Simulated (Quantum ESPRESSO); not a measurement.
Geometry relaxation of TaRu (part 2 of 2)

Continued. System: TaRu (Cmmm, 2 atoms in the cell). Method: Kohn-Sham DFT of a periodic cell, PBEsol, GBRV 1.5 PBEsol, no spin polarisation (Quantum ESPRESSO 7.5); cutoff 761.92 eV, 7×7×5 k-mesh, fermi-dirac of 0.05 eV. The structure derives from a Materials Project entry.

Geometry of the input (Å; fractional positions):
```
1.5880  -2.2479  0.0000
1.5880  2.2479  0.0000
0.0000  0.0000  4.1624
Ta 0.5000  0.5000  0.5000
Ru 0.0000  0.0000  0.0000
```

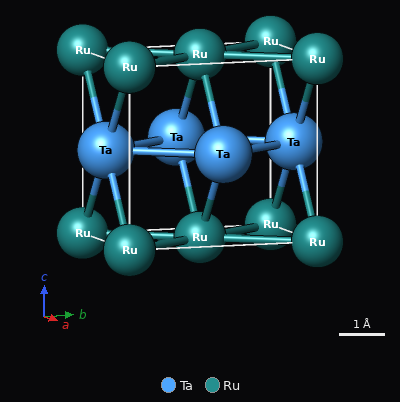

Figure 1. The input geometry (ball-and-stick view of the cell 2 times as large as that of the calculation, set on its symmetry axes, seen slightly off an axis). An atom can appear more than once, as a periodic image.

### The program's output, continued
```
          k = 0.3714 0.2624 0.0000 (  1434 PWs)   bands (ev):

   -50.1705 -45.0715 -20.4520 -20.2676 -19.9813 -12.2690 -11.7179 -11.1181
    17.7562  18.2197  19.1064  19.7705  20.2951  20.6224  21.8349  22.7811
    25.8553  26.2642  27.2422  31.6444  33.8178  35.7314

          k = 0.3714 0.2624 0.1322 (  1423 PWs)   bands (ev):

   -50.1704 -45.0714 -20.4600 -20.2758 -19.9824 -12.2511 -11.6988 -11.1131
    17.1379  17.6034  19.0687  19.5642  20.9288  21.5126  22.3871  22.8747
    25.9736  26.2263  27.3887  30.8193  33.3630  35.5843

          k = 0.3714 0.2624 0.2645 (  1418 PWs)   bands (ev):

   -50.1703 -45.0712 -20.4728 -20.2892 -19.9840 -12.2220 -11.6681 -11.1048
    16.5901  16.9245  18.7192  19.2645  22.0452  22.5105  23.0796  23.5756
    25.5749  26.8586  27.0501  29.2427  34.3345  35.0836

          k = 0.2476-0.0000 0.0000 (  1423 PWs)   bands (ev):

   -50.1987 -45.1216 -20.3148 -20.2082 -19.9720 -11.7612 -11.5162 -11.2219
    15.6739  18.0173  18.5673  20.1963  21.2406  21.6239  21.7907  22.4074
    23.4390  25.8674  27.0950  32.1194  33.0745  35.4024

          k = 0.2476-0.0000 0.1322 (  1420 PWs)   bands (ev):

   -50.1983 -45.1221 -20.3142 -20.2122 -19.9719 -11.7693 -11.5015 -11.2217
    15.9913  18.2187  18.6126  19.9957  20.4663  20.9807  22.2746  22.5806
    23.7887  25.8616  26.8264  30.8413  34.7727  36.0454

          k = 0.2476-0.0000 0.2645 (  1410 PWs)   bands (ev):

   -50.1977 -45.1231 -20.3103 -20.2217 -19.9716 -11.7753 -11.4847 -11.2214
    16.9319  18.4362  18.7323  19.2167  19.7967  19.8298  22.2854  23.2234
    25.1361  25.8635  26.5508  28.3148  37.6018  37.8024

          k = 0.3714 0.0875 0.0000 (  1429 PWs)   bands (ev):

   -50.1772 -45.0838 -20.3293 -20.2771 -20.0489 -11.9147 -11.7330 -11.3536
    17.3032  18.5412  19.4795  19.6404  20.4253  21.4852  21.7136  22.6635
    24.2248  25.6728  27.4367  31.4889  34.3518  34.3823

          k = 0.3714 0.0875 0.1322 (  1417 PWs)   bands (ev):

   -50.1771 -45.0837 -20.3383 -20.2833 -20.0493 -11.8985 -11.7159 -11.3491
    17.2287  18.4380  19.0194  19.8429  20.0526  20.9807  22.5531  23.1017
    24.6143  25.7345  27.4012  32.0428  32.4678  36.0166

          k = 0.3714 0.0875 0.2645 (  1421 PWs)   bands (ev):

   -50.1769 -45.0837 -20.3514 -20.2948 -20.0499 -11.8707 -11.6904 -11.3415
    17.2784  17.9011  18.7385  19.3360  20.2457  21.0384  22.6323  23.7786
    25.3009  26.3961  27.6033  29.6709  34.3381  36.0368

          k = 0.4952 0.1749 0.0000 (  1430 PWs)   bands (ev):

   -50.1622 -45.0562 -20.4438 -20.2567 -20.0663 -12.2458 -11.6961 -11.3404
    18.2019  18.7442  18.8344  19.5193  19.6333  20.8658  22.4971  23.6011
    25.5948  25.7051  27.7155  31.5253  33.8564  35.7164

          k = 0.4952 0.1749 0.1322 (  1425 PWs)   bands (ev):

   -50.1622 -45.0560 -20.4513 -20.2655 -20.0674 -12.2301 -11.6763 -11.3347
    17.5621  18.0101  18.8030  19.8809  20.2884  21.2397  22.3703  24.0550
    25.3670  26.2992  27.9553  31.0179  33.2375  35.2175

          k = 0.4952 0.1749 0.2645 (  1423 PWs)   bands (ev):

   -50.1621 -45.0558 -20.4634 -20.2798 -20.0691 -12.2050 -11.6441 -11.3253
    17.0624  17.3243  18.7583  19.4171  20.9785  22.0583  23.2696  24.0807
    25.0213  27.0711  28.0954  30.2402  33.4776  34.7548

          k =-0.2476-0.3498 0.0000 (  1424 PWs)   bands (ev):

   -50.1652 -45.0599 -20.4229 -20.2692 -20.0575 -12.1944 -11.6787 -11.2866
    17.9741  18.5824  18.7131  18.9159  19.2162  20.0987  23.3749  23.8302
    25.1935  26.2527  28.0407  31.9003  34.0684  35.5411

          k =-0.2476-0.3498 0.1322 (  1421 PWs)   bands (ev):

   -50.1649 -45.0602 -20.4281 -20.2710 -20.0576 -12.1853 -11.6751 -11.2843
    17.4249  17.9599  18.9690  19.3066  19.9996  20.7971  22.5195  23.8041
    25.0881  26.3328  28.4042  30.8298  33.3901  36.5757

          k =-0.2476-0.3498 0.2645 (  1422 PWs)   bands (ev):

   -50.1645 -45.0606 -20.4356 -20.2749 -20.0578 -12.1691 -11.6696 -11.2819
    17.1339  17.4712  19.1419  19.8478  20.2154  21.5379  22.5559  23.4544
    25.2163  26.6682  27.9504  28.6934  34.6810  35.4832

          k =-0.1238-0.2624 0.0000 (  1419 PWs)   bands (ev):

   -50.1837 -45.0919 -20.3050 -20.2701 -20.0408 -11.7746 -11.6941 -11.2531
    16.1248  17.7866  19.1495  19.3114  19.6150  20.3500  22.7135  23.9882
    24.7056  25.3539  27.4779  32.1676  33.7105  35.9586

          k =-0.1238-0.2624 0.1322 (  1418 PWs)   bands (ev):

   -50.1832 -45.0929 -20.2998 -20.2686 -20.0402 -11.7780 -11.7095 -11.2559
    16.4337  18.0894  18.8227  19.5980  19.7023  20.8012  22.6155  22.9962
    24.8169  25.3532  26.8207  29.7853  35.1607  37.8285

          k =-0.1238-0.2624 0.2645 (  1414 PWs)   bands (ev):

   -50.1824 -45.0945 -20.2868 -20.2709 -20.0392 -11.7741 -11.7433 -11.2611
    17.1621  18.0665  19.0906  19.8686  20.3218  21.1120  21.3927  22.5184
    24.6933  25.5094  26.0394  27.3192  36.6462  37.7340

          k =-0.0000-0.1749 0.0000 (  1406 PWs)   bands (ev):

   -50.2039 -45.1281 -20.3371 -20.1479 -19.9778 -11.7303 -11.2978 -11.2428
    14.8189  17.0489  19.2631  19.5380  20.3613  20.7325  22.8315  23.1515
    24.3270  24.9586  28.7444  29.2157  35.0868  37.0869

          k =-0.0000-0.1749 0.1322 (  1404 PWs)   bands (ev):

   -50.2032 -45.1294 -20.3237 -20.1462 -19.9780 -11.7650 -11.3054 -11.2416
    15.3009  17.2980  19.3854  19.9573  20.3468  20.4980  22.6140  22.6231
    24.0306  25.0700  27.4265  27.9237  35.9948  38.0298

          k =-0.0000-0.1749 0.2645 (  1415 PWs)   bands (ev):

   -50.2021 -45.1317 -20.3019 -20.1433 -19.9784 -11.8209 -11.3176 -11.2399
    16.4441  17.5668  19.6325  19.9750  20.8418  20.8454  21.2230  22.3293
    23.3432  24.9798  25.3464  26.9855  37.3236  39.6170

          k = 0.4952-0.0000 0.0000 (  1411 PWs)   bands (ev):

   -50.1586 -45.0494 -20.3394 -20.2522 -20.2077 -11.8712 -11.8203 -11.6853
    18.1201  18.7106  19.1697  19.2602  19.5776  22.7661  22.7689  23.5349
    24.2993  25.5717  27.4386  31.2246  32.8100  35.7493

          k = 0.4952-0.0000 0.1322 (  1413 PWs)   bands (ev):

   -50.1585 -45.0492 -20.3483 -20.2608 -20.2070 -11.8506 -11.8219 -11.6657
    18.1512  18.5433  18.6719  19.4054  19.8695  21.7102  23.1445  23.3961
    25.4795  25.6168  27.8007  31.5986  33.3321  33.5826

          k = 0.4952-0.0000 0.2645 (  1420 PWs)   bands (ev):

   -50.1585 -45.0489 -20.3623 -20.2747 -20.2059 -11.8244 -11.8166 -11.6347
    17.9976  18.4310  18.7177  19.0338  19.8292  21.2207  23.2245  24.0486
    24.9908  26.5203  29.0889  31.4031  32.8955  34.8193

          k = 0.6190 0.0875 0.0000 (  1417 PWs)   bands (ev):

   -50.1466 -45.0254 -20.4044 -20.2457 -20.2446 -12.1753 -11.7298 -11.6291
    17.7880  17.7947  18.2413  18.6811  20.2925  22.6528  24.2673  24.7470
    25.5450  25.7334  28.3122  30.7792  33.0794  36.1188

          k = 0.6190 0.0875 0.1322 (  1423 PWs)   bands (ev):

   -50.1464 -45.0255 -20.4082 -20.2519 -20.2421 -12.1731 -11.7281 -11.6199
    17.6895  17.9627  18.3408  19.2758  20.1228  22.1957  23.0479  24.5820
    25.3037  26.6575  29.4262  30.8756  32.9755  35.0548

          k = 0.6190 0.0875 0.2645 (  1414 PWs)   bands (ev):

   -50.1461 -45.0258 -20.4137 -20.2547 -20.2457 -12.1692 -11.7171 -11.6136
    17.9526  18.2567  18.9353  19.4015  19.7441  20.6360  23.3473  24.4120
    24.9886  26.8484  30.0706  31.9230  32.9340  33.9287

          k =-0.1238-0.4373 0.0000 (  1423 PWs)   bands (ev):

   -50.1502 -45.0300 -20.3833 -20.2602 -20.2296 -12.1562 -11.6160 -11.6074
    17.1209  17.3779  17.6662  18.5551  20.5174  22.2868  24.2247  24.9548
    25.2291  26.9862  28.2500  32.5065  33.1208  33.9956

          k =-0.1238-0.4373 0.1322 (  1421 PWs)   bands (ev):

   -50.1498 -45.0307 -20.3841 -20.2558 -20.2278 -12.1569 -11.6380 -11.6045
    17.3950  17.6002  17.9635  19.0198  20.1908  22.2454  23.1965  24.6743
    25.1414  26.5133  28.5838  30.5815  33.8583  34.8285

          k =-0.1238-0.4373 0.2645 (  1422 PWs)   bands (ev):

   -50.1492 -45.0318 -20.3847 -20.2480 -20.2264 -12.1577 -11.6515 -11.6226
    17.9504  18.4091  18.5519  19.2740  20.1585  20.9795  22.5690  24.1390
    24.6853  26.2279  28.3412  29.0582  35.0664  35.7490

          k = 0.0000-0.3498 0.0000 (  1414 PWs)   bands (ev):

   -50.1668 -45.0597 -20.2871 -20.2469 -20.2164 -11.8489 -11.6366 -11.5435
    16.4461  17.3255  18.3419  18.7962  20.3341  21.2891  23.4388  24.7843
    24.8135  25.4267  28.3042  31.6952  33.7855  35.4371

          k = 0.0000-0.3498 0.1322 (  1425 PWs)   bands (ev):

   -50.1662 -45.0608 -20.2776 -20.2449 -20.2161 -11.8493 -11.6633 -11.5519
    16.9280  17.6719  18.3773  19.2433  20.0836  21.3355  22.8622  24.0548
    25.2706  25.5965  26.8761  29.2028  35.8502  37.0688

          k = 0.0000-0.3498 0.2645 (  1421 PWs)   bands (ev):

   -50.1653 -45.0625 -20.2618 -20.2416 -20.2160 -11.8496 -11.7068 -11.5656
    17.8990  18.4172  18.6811  19.6511  20.3272  21.2206  21.3402  23.8053
    24.5052  25.3055  25.6980  27.5741  37.0674  38.0529

          k = 0.7428-0.0000 0.0000 (  1422 PWs)   bands (ev):

   -50.1353 -45.0022 -20.4027 -20.3435 -20.2405 -12.2941 -11.7975 -11.5670
    16.8989  16.9802  17.0159  18.2960  22.1125  24.3188  24.6340  25.6614
    26.5220  26.7650  29.5220  29.7770  33.6215  33.9385

          k = 0.7428-0.0000 0.1322 (  1423 PWs)   bands (ev):

   -50.1349 -45.0028 -20.4014 -20.3439 -20.2363 -12.2984 -11.8024 -11.5793
    17.2253  17.2944  17.3702  18.7730  21.2829  23.1906  24.0911  24.7692
    26.6260  26.8630  29.9169  31.4235  32.9708  33.9779

          k = 0.7428-0.0000 0.2645 (  1409 PWs)   bands (ev):

   -50.1343 -45.0038 -20.3992 -20.3434 -20.2305 -12.3054 -11.8067 -11.6026
    17.9661  18.1782  18.4177  19.5263  19.7169  20.9509  23.5698  23.9560
    25.4525  27.6509  31.2913  31.4510  33.1188  33.1658

          k =-0.0000-0.5247 0.0000 (  1422 PWs)   bands (ev):

   -50.1369 -45.0042 -20.4044 -20.3252 -20.2474 -12.2992 -11.7324 -11.5574
    16.6009  16.6870  16.9338  18.2690  22.7251  23.5568  24.2454  25.5395
    26.7088  28.0180  28.9136  31.8504  32.1603  32.3567

          k =-0.0000-0.5247 0.1322 (  1419 PWs)   bands (ev):

   -50.1364 -45.0051 -20.4032 -20.3230 -20.2400 -12.3033 -11.7416 -11.5804
    16.9918  17.0815  17.2819  18.7507  21.4849  23.2702  23.5409  25.9518
    26.0644  26.9818  29.1152  30.3901  32.8963  33.8707

          k =-0.0000-0.5247 0.2645 (  1417 PWs)   bands (ev):

   -50.1357 -45.0065 -20.4012 -20.3194 -20.2280 -12.3099 -11.7564 -11.6177
    17.7321  18.1420  18.1629  19.7183  19.9714  21.6285  23.0536  24.0756
    24.5918  28.4702  29.0889  29.4059  33.2899  36.0322

     the Fermi energy is    22.5353 ev

!    total energy              =    -336.01232064 Ry
     estimated scf accuracy    <          3.4E-11 Ry
     smearing contrib. (-TS)   =      -0.00211167 Ry
     internal energy E=F+TS    =    -336.01020897 Ry

     The total energy is F=E-TS. E is the sum of the following terms:
     one-electron contribution =     -49.68806331 Ry
     hartree contribution      =      44.21885246 Ry
     xc contribution           =     -67.97394718 Ry
     ewald contribution        =    -262.56705094 Ry

     convergence has been achieved in  11 iterations

     negative rho (up, down):  1.708E-01 0.000E+00

     Forces acting on atoms (cartesian axes, Ry/au):

     atom    1 type  1   force =     0.00000000    0.00000000    0.00000000
     atom    2 type  2   force =     0.00000000    0.00000000    0.00000000

     Total force =     0.000000     Total SCF correction =     0.000000

     Computing stress (Cartesian axis) and pressure

     negative rho (up, down):  1.708E-01 0.000E+00
          total   stress  (Ry/bohr**3)                   (kbar)     P=      120.30
   0.00086902  -0.00000000   0.00000000          127.84       -0.00        0.00
   0.00000000   0.00086533   0.00000000            0.00      127.29        0.00
   0.00000000   0.00000000   0.00071892            0.00        0.00      105.76

     BFGS Geometry Optimization
     Energy error            =      0.0E+00 Ry
     Gradient error          =      0.0E+00 Ry/Bohr

     bfgs converged in   1 scf cycles and   0 bfgs steps
     (criteria: energy <  1.0E-05 Ry, force <  4.0E-04 Ry/Bohr)

     End of BFGS Geometry Optimization

     Final energy             =    -336.0123206442 Ry
Begin final coordinates

ATOMIC_POSITIONS (alat)
Ta               0.5769668847       -0.0000000000        0.7561854791
Ru               0.0000000000        0.0000000000        0.0000000000
End final coordinates

=------------------------------------------------------------------------------=
   JOB DONE.
=------------------------------------------------------------------------------=
```

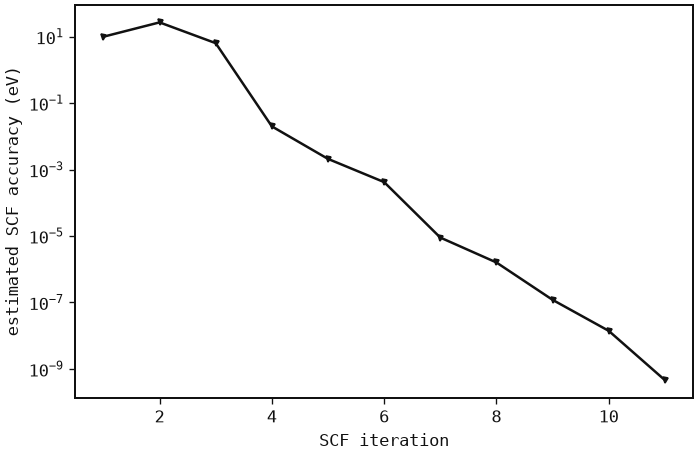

Figure 2. Convergence of the self-consistent field: estimated SCF accuracy against the iteration. The field takes 11 iterations in all.

### Results in brief

- outcome: converged
- space group (tolerance 0.01 Å): Cmmm (65)
- electrons treated: 29
- free energy: −4571.6805 eV
- Fermi energy: 22.535 eV
- gap on the k-point mesh: none (metallic)
- pressure: 12.03 GPa
- final volume: 29.72 Å³
- largest force (length of the vector): under 0.001 eV/Å
- wall time: 12 s (CPU time 23 s)
- peak memory: 0.34 GiB

### Remarks

Notes on the run: negative rho. Points of doubt noted for this run: coarse mesh. Spin–orbit coupling is left out, which matters for Ta. The cell is under a pressure of 12.0 GPa at this level, so it is not at its volume of zero pressure.

Hardware used: 2 MPI ranks of Intel Xeon 6975P-C (Granite Rapids). The host was shared with other jobs.
